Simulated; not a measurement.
# CuF2 (I4/mmm): a series of runs

The runs below take CuF2 through band structure, with PBEsol, PBEsol+U.

Program: an electronic-structure code. These are calculated values, not measurements. Logs are shortened: lines on timing, memory, paths and dates and some standing lists are left out, and cuts for length are marked.

### 1 Starting point

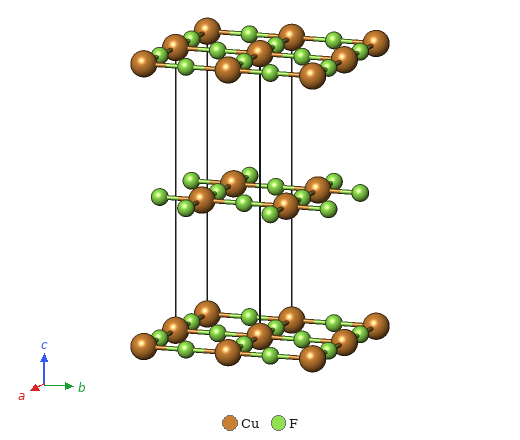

The structure, seen slightly off an axis (copper orange, fluorine green).

The cell comes from a database or a generator and needn't be the stable form of this composition.

### 2 Band structure, PBEsol

Input file input.yaml:

```yaml
crystal:
  lattice:
    - [-1.866399, 1.866399, 5.966931]
    - [1.866399, -1.866399, 5.966931]
    - [1.866399, 1.866399, -5.966931]
  atoms:
    - { symbol: Cu, position: [0.0, 0.0, 0.0] }
    - { symbol: F, position: [0.0, 0.5, 0.5] }
    - { symbol: F, position: [0.5, 0.0, 0.5] }
hamiltonian:
  xc: pbesol
  pseudopotentials: { kind: paw }
kpoints:
  mp_grid: { grid: [10, 10, 10] }
  band_path:
    path:
      - [[0.0, 0.0, 0.0], [-0.5, 0.5, 0.0], [-0.5, 0.5, -0.0489189311], [-0.2744594655, 0.2744594655, -0.2744594655], [0.0, 0.0, 0.0], [0.5, 0.5, -0.5], [0.2744594655, 0.7255405345, -0.7255405345], [0.0, 0.5, -0.5], [-0.25, 0.75, -0.25], [0.0489189311, 0.9510810689, -0.5], [0.5, 0.5, -0.5]]
      - [[-0.5, 0.5, 0.0], [-0.25, 0.75, -0.25]]
    npoints: 14
scf:
  occupations: { method: fermi_dirac, width: 0.05 }
  n_extra_bands: 7
output:
  forces: true
  stress: true
  eigenvalues: true
  fatbands: true
```

Potentials or basis: built-in PAW.

Run with:

```
$ dft run input.yaml --threads 2 --pin off --max-ram 5632MiB --backend cpu --events-out ev --progress --plain --runs-dir out
```

Output:

```text
Warning: RAYON_NUM_THREADS=2 ignored (pool sized by the plan → 2); use --threads N
basis.fft_grid_basis auto: the FFT boxes are laid along the combinations [[1, 0, 1], [0, 1, 1], [0, 0, 1]] of the cell's own vectors, 3.733, 3.733 and 6.525 Å long. The dense box has 25×25×45 points. Along the cell's own vectors, as sized, it would have 45×45×45, 3.24 times as many. Of the 16 symmetry operations that the crystal satisfies within crystal.symmetry.tolerance (time reversal apart; of a slab, those that keep its plane) the dense box along the cell's own vectors carries 16, and the one as laid loses 12 of those. basis.fft_grid_basis: typed keeps the cell's own vectors: state it where this run's energies or levels are differenced outside the engine with another run's, or held beside a run that keeps those vectors.
scf.n_extra_bands = 7 over 17 filled bands (N_el = 33.0): the run solves 24 bands
Engine: dft, x86_64-unknown-linux-gnu
Pseudopotentials: kind: paw
Pseudopotential: Cu, paw, valence charge 19, recommended cutoff 420 eV (normal), Cu.paw
Pseudopotential: F, paw, valence charge 7, recommended cutoff 420 eV (normal), F.paw
Functional definition: PBEsol
  exchange = pbesol_x
  correlation = pbesol_c
Crystal: 3 atoms, lattice volume = 83.142 Å³
Basis set: ecut = 420 eV, 1591 PW (Γ), FFT grids on a1+a3, a2+a3, a3, exchange–correlation on 50×50×90 points (8 copies of the dense FFT grid, shifted against one another)
Bands: 24, of which v1, the nominal top of the filled ones, is band 17 counted from 1 (16 counted from 0)
Symmetry: 16 space group operations
Space group: I4/mmm (ITA 139), of the structure as read, at distance tolerance 4.4e-5 Å
k-points: 102 of 1000
Non-local potential: Cu, projectors of the file, l = 0: 3, l = 1: 2, l = 2: 3, l = 3: 1
Non-local potential: F, projectors of the file, l = 0: 2, l = 1: 2, l = 2: 1
PAW form: soft (Blöchl's): semilocal exchange-correlation on the pseudo side does not see the compensation charge
PAW frozen core: Cu, regenerated for the run's functional, and the local potential with it (the file was generated under x = pbe(κ = 0.804, μ = 0.2195149727645171), c = pbe(β = 0.06672455060314922))
PAW frozen core: F, regenerated for the run's functional, and the local potential with it (the file was generated under x = pbe(κ = 0.804, μ = 0.2195149727645171), c = pbe(β = 0.06672455060314922))
PAW one-centre angular grid: Cu, 590 points (default); XC on 64 Gauss nodes
PAW one-centre angular grid: F, 110 points (default); XC on 64 Gauss nodes
Initial density: superposition of atomic densities (neutral atoms: chi_scale 0, normalization atom), corrected by the library's trained network
Initial wavefunctions: pseudopotential atomic-orbital guess
Functional: x = pbesol(κ = 0.804, μ = 0.12345679012345678), c = pbesol(β = 0.046)
SCF iter   1: F=—  HF=-8188.096166 eV  |F-HF|=—  |Δ(HF+E_count)|=         —  Δρ=9.85e-3  dr2=4.05e-2  ethr=1.77e-3  ⟨swp⟩=6.0  Hψ=12371  notcnv=0  defer=46
preconditioner: auto → LDOS  [metal: Δε(μ)=0.069 eV  Ē_g=15.632 eV  σ=0.050 eV  W_gap=0.33  n_scr=20 (ndim 8)  ℏωp=20.4 eV  f_vac=0.575  D(μ)=1.15/eV (n_scr^D=2)  β→1.0]
SCF iter   2: F=—  HF=-8188.113691 eV  |F-HF|=—  |Δ(HF+E_count)|=   1.75e-2  Δρ=1.31e-2  dr2=7.08e-2  ethr=1.23e-4  ⟨swp⟩=2.1  Hψ=5470  notcnv=0  defer=256
SCF iter   3: F=—  HF=-8188.086439 eV  |F-HF|=—  |Δ(HF+E_count)|=   2.73e-2  Δρ=2.04e-3  dr2=1.81e-3  ethr=1.23e-4  ⟨swp⟩=2.0  Hψ=4362  notcnv=0  defer=256
SCF iter   4: F=—  HF=-8188.085810 eV  |F-HF|=—  |Δ(HF+E_count)|=   6.29e-4  Δρ=3.62e-4  dr2=6.06e-5  ethr=5.48e-6  ⟨swp⟩=2.0  Hψ=4078  notcnv=0  defer=256
SCF iter   5: F=—  HF=-8188.085752 eV  |F-HF|=—  |Δ(HF+E_count)|=   5.79e-5  Δρ=1.94e-4  dr2=2.04e-5  ethr=1.84e-7  ⟨swp⟩=2.2  Hψ=2906  notcnv=0  defer=256
SCF iter   6: F=-8188.085753 eV  HF=-8188.085753 eV  |F-HF|=4.19e-7  |Δ(HF+E_count)|=   8.43e-7  Δρ=1.50e-5  dr2=7.79e-8  ethr=3.03e-10  ⟨swp⟩=8.6  Hψ=12980  notcnv=0
SCF 1 converged in 6 iterations: F = -8188.085753 eV  dr2 = 7.79e-8
NSCF: frozen V_eff on 156 k-points
SCF converged after 6 iterations
Free energy (F): -8188.085753 eV
Harris-Foulkes:  -8188.085753 eV  (|F-HF|=4.19e-7)
Internal energy: -8188.076657 eV  (E = F + TS)
E sigma→0 (E₀):  -8188.081205 eV
Entropy (-TS):   -0.009096 eV (-3.032 meV/atom)
Fermi energy:    -1.449875 eV
--- Per-component energies (eV) ---
  E_band       = -832.139024
  E_kinetic    = 705.236274
  E_local      = -10343.702313  (includes V_loc(G=0)·N_el)
  E_nonlocal   = 541.761119
  E_hartree    = 4578.103242
  E_xc         = -242.279518
  E_vxc        = -312.816834  (∫ρ·V_xc dr)
  E_paw        = -2012.785761  (= ΣΔE_a)
  E_vpaw       = -578.849470  (= ΣTr[D̂ρ^β])
  E_aug_tail   = 0.004128  (compensation charges beyond the density's cutoff)
  E_ewald      = -1414.704915
  E_core_change = 0.291087  (= ΣΔE_core)
  E_smearing   = -0.009096  (= −TS)
  E_closure    = -0.000000  (closes the sum)
  Σ components = -8188.085753   (vs F -8188.085753, Δ=0.00e0)
--- Forces (eV/Å), atoms counted from 1 ---
  atom   1  Cu     0.00000000    -0.00000000     0.00000000
  atom   2  F      0.00000000     0.00000000    -0.00000000
  atom   3  F      0.00000000     0.00000000    -0.00000000
  max |Σ_I F_I| component: 1.58e-29 eV/Å
--- Stress (GPa, compression-positive) ---
       -1.853722      -0.000000       0.000000
       -0.000000      -1.853722       0.000000
        0.000000       0.000000      -0.019409
  P = ⅓ Tr σ = -1.2423 GPa (-12.423 kbar)
--- Band table (eV; the first three rows and the last of 102) ---
  k-point 0: bands = ["-112.9401", "-70.7158", "-70.7158", "-69.9715", "-23.9123", "-23.1906", "-6.5600", "-6.5600", "-5.1526", "-4.0677", "-3.8512", "-3.8512", "-3.3897", "-2.9894", "-2.9894", "-2.9051", "-2.7962", "2.3017", "6.2152", "6.7964", "11.0857", "13.1728", "13.5885", "13.5885"]
  k-point 1: bands = ["-112.9401", "-70.7158", "-70.7158", "-69.9715", "-23.8641", "-23.2086", "-6.7673", "-6.6815", "-5.1663", "-4.4204", "-4.2626", "-3.9230", "-3.0252", "-2.8937", "-2.8077", "-2.7413", "-2.4797", "2.6345", "6.2718", "7.0497", "10.9486", "11.5393", "12.5275", "13.2785"]
  k-point 2: bands = ["-112.9401", "-70.7160", "-70.7160", "-69.9715", "-23.7347", "-23.2548", "-7.2894", "-6.9854", "-5.2388", "-5.1963", "-4.6234", "-3.8263", "-2.6824", "-2.6410", "-2.5887", "-2.4805", "-1.6362", "3.4962", "6.3894", "7.7332", "10.2441", "10.7333", "11.2863", "11.9245"]
  k-point 101: bands = ["-112.9401", "-70.7158", "-70.7158", "-69.9715", "-23.9123", "-23.1907", "-6.5603", "-6.5603", "-5.1728", "-4.0667", "-3.8517", "-3.8517", "-3.3897", "-2.9891", "-2.9891", "-2.9051", "-2.7832", "3.0003", "3.9862", "9.9080", "10.6130", "12.3888", "13.2516", "13.2516"]
```

Run time: 21 s. Hardware: 2 threads of Intel Xeon at 2.50GHz (Skylake/Cascade Lake), shared host; peak memory 0.46 GiB.

Results:

```
Free energy            : -8188.0858 eV
Pressure               : -1.2 GPa
Band gap on the k mesh : none (metal or under the smearing width)
```

Levels at the corners of the path, in eV from the Fermi level:
```tsv
point	band 13	band 14	band 15	band 16	band 17	band 18	band 19	band 20
Γ	-1.94	-1.54	-1.54	-1.46	-1.35	3.75	7.67	8.25
X	-1.05	-0.58	-0.49	-0.49	1.73	7.65	8.86	9.75
Y	-1.06	-0.59	-0.52	-0.51	1.66	7.58	8.71	9.82
S	-1.53	-1.33	-0.75	-0.52	-0.20	6.90	6.93	8.49
Γ	-1.94	-1.54	-1.54	-1.46	-1.35	3.75	7.67	8.25
Z	-1.94	-1.54	-1.54	-1.46	-1.33	4.45	5.44	11.36
S1	-1.53	-1.33	-0.75	-0.52	-0.20	6.90	6.93	8.49
N	-1.53	-1.33	-0.74	-0.50	-0.18	6.79	7.13	8.90
P	-1.05	-0.58	-0.49	-0.49	1.73	7.65	8.85	10.07
Y1	-1.06	-0.59	-0.52	-0.51	1.66	7.58	8.71	9.82
Z	-1.94	-1.54	-1.54	-1.46	-1.33	4.45	5.44	11.36
X	-1.05	-0.58	-0.49	-0.49	1.73	7.65	8.86	9.75
P	-1.05	-0.58	-0.49	-0.49	1.73	7.65	8.85	10.07
```

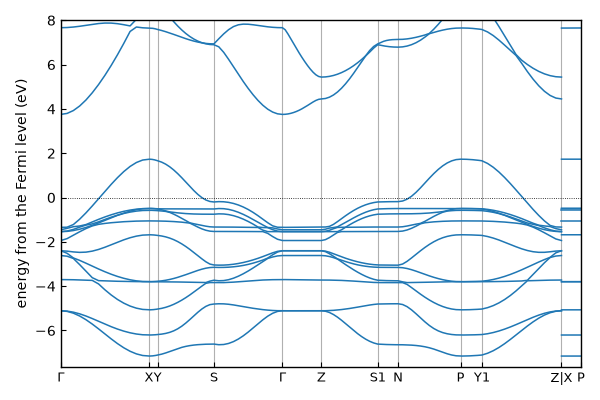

Bands along the path. Deeper bands lie below the picture.

Caveat: the pressure holds a Pulay correction of +0.3 GPa for the finite cutoff; an odd number of electrons without spin polarisation forces a metal; a magnetic or distorted state may lie lower; the run has no spin polarisation, though such a crystal can be magnetic; semilocal functionals often make such compounds metallic where correlation or magnetic order opens a gap, which also shifts bond lengths.

### 3 Band structure, PBEsol+U

Edit input.yaml of step 2 so:

```diff
@@ -12,2 +12,3 @@
   pseudopotentials: { kind: paw }
+  hubbard: { sites: [{ species: Cu, l: d, u_eff: 1.0 }] }
 kpoints:
@@ -26,2 +27,2 @@
   eigenvalues: true
-  fatbands: true
+  fatbands: false
```

Potentials or basis: built-in PAW.

Run with:

```
$ dft run input.yaml --threads 2 --pin off --max-ram 5632MiB --backend cpu --events-out ev --progress --plain --runs-dir out
```

Run time: 27 s. Hardware: 2 threads of Intel Xeon at 2.50GHz (Skylake/Cascade Lake), shared host; peak memory 0.55 GiB.

It converged, with:

| Quantity | Value |
| --- | --- |
| Free energy | -8187.8272 eV |
| Pressure | -1.1 GPa |
| Band gap on the k mesh | none (metal or under the smearing width) |

Stress tensor (GPa, compression positive):
```
-1.70  0.00  0.00
 0.00 -1.70  0.00
 0.00  0.00 -0.02
```

Levels at the corners of the path, in eV from the Fermi level:
| point | band 14 | band 15 | band 16 | band 17 | band 18 | band 19 |
| --- | --- | --- | --- | --- | --- | --- |
| Γ | -1.89 | -1.89 | -1.64 | -1.48 | 3.84 | 7.76 |
| X | -0.77 | -0.69 | -0.69 | 1.76 | 7.75 | 8.95 |
| Y | -0.79 | -0.72 | -0.70 | 1.68 | 7.69 | 8.81 |
| S | -1.60 | -0.91 | -0.71 | -0.21 | 6.99 | 7.03 |
| Γ | -1.89 | -1.89 | -1.64 | -1.48 | 3.84 | 7.76 |
| Z | -1.89 | -1.89 | -1.63 | -1.48 | 4.55 | 5.53 |
| S1 | -1.60 | -0.91 | -0.71 | -0.21 | 6.99 | 7.03 |
| N | -1.60 | -0.90 | -0.69 | -0.20 | 6.88 | 7.23 |
| P | -0.77 | -0.69 | -0.69 | 1.76 | 7.75 | 8.94 |
| Y1 | -0.79 | -0.72 | -0.70 | 1.68 | 7.69 | 8.81 |
| Z | -1.89 | -1.89 | -1.63 | -1.48 | 4.55 | 5.53 |
| X | -0.77 | -0.69 | -0.69 | 1.76 | 7.75 | 8.95 |
| P | -0.77 | -0.69 | -0.69 | 1.76 | 7.75 | 8.94 |

Eigenvalues of the final occupation matrices:
```csv
site,spin,trace,eigenvalues
site 1,1,4.65,0.69 0.97 0.99 1.00 1.00
```

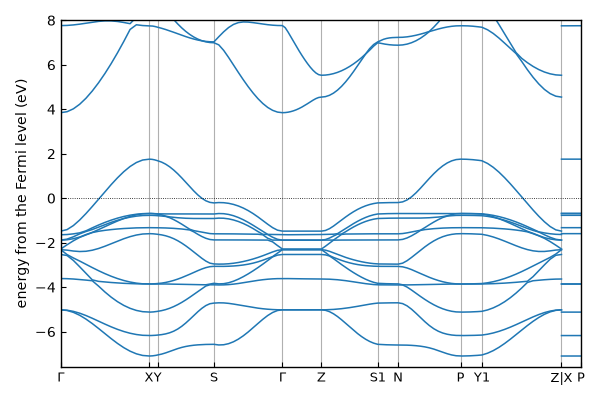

Bands along the path. Deeper bands lie below the picture.

Caveat: the pressure holds a Pulay correction of +0.3 GPa for the finite cutoff; an odd number of electrons without spin polarisation forces a metal; a magnetic or distorted state may lie lower; the run has no spin polarisation, though such a crystal can be magnetic.
